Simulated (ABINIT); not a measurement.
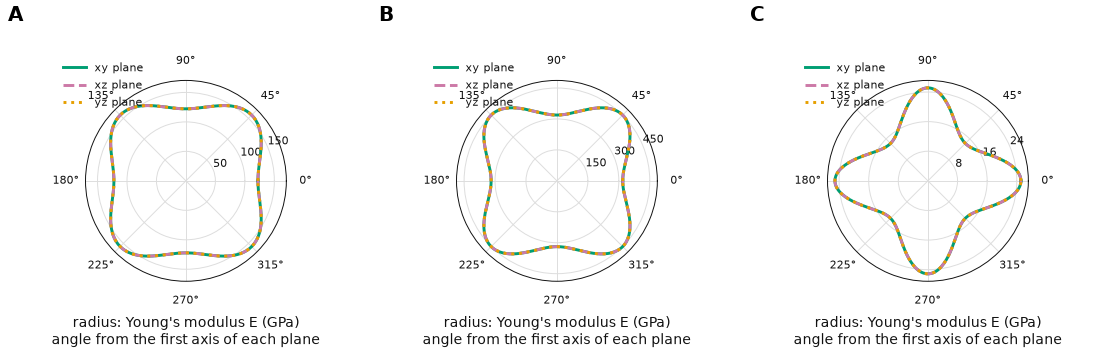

Each panel shows the Young's modulus as a function of direction in the xy, xz and yz planes for one of these solids: CsBr, Pm-3m (No. 221), 42.4 Å³/atom; Si, Fd-3m (No. 227), 20.5 Å³/atom; SiC, F-43m (No. 216), 10.5 Å³/atom.

Method: plane-wave DFT, no spin polarisation; elastic constants in Voigt order on the axes of the given cell (ABINIT 10.8.3). Level: PBE.

### Match the panels to the solids.

A is Si (E along x, y, z: 122, 122, 122 GPa); B is SiC (E along x, y, z: 319, 319, 319 GPa); C is CsBr (E along x, y, z: 25.1, 25.1, 25.1 GPa).

Run times: 3 timed runs behind this (PBE elastic-constant) took 5.7 to 10 min of wall time each, on one thread of Intel Xeon Platinum 8259CL (Skylake/Cascade Lake) or Intel Xeon at 2.7 GHz. Shared hosts.
